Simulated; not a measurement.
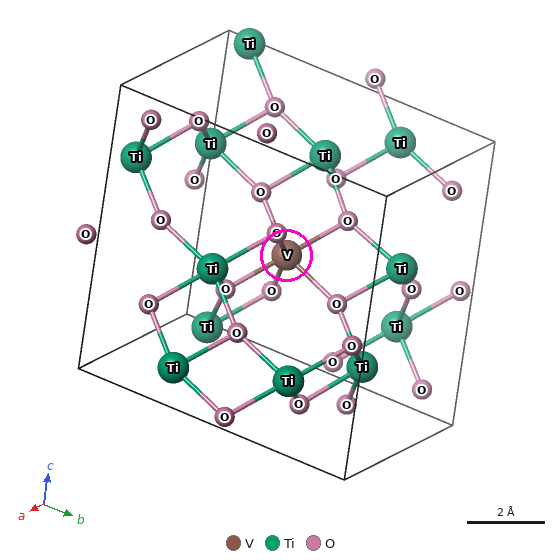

A ball-and-stick rendering, viewed slightly off an axis. The supercell is outlined; an atom on or near a face, edge or corner is repeated at each equivalent position. The host is TiO₂, in a cell of 30 sites, and the cell is neutral. A ring marks the defect's site.

Identify the point defect.

Vanadium on a titanium site (a substitutional impurity). It is bonded to six O in a distorted octahedral arrangement at about 1.9 Å. Some metal-metal contacts may not be counted.

Computational set-up: DFT PBEsol, scalar-relativistic, plane waves, PAW, a basis cut at 420 eV, a 2×2×2 mesh of k-points, Gaussian smearing of 0.02 eV, collinear spins.

Does the calculation give a net moment?

Yes, a net moment of 1.0 μB per cell in this solution.

The atoms were relaxed in the host's cell with the program, DFT PBEsol, scalar-relativistic, plane waves, PAW.

A run of the PBEsol relaxation behind this (30 atoms in its input) took 1.9 min (wall time) on 8 threads of Arm Neoverse N1, with a peak memory of 1.7 GiB. The machine was shared, so the time is rough. The program was a development build.
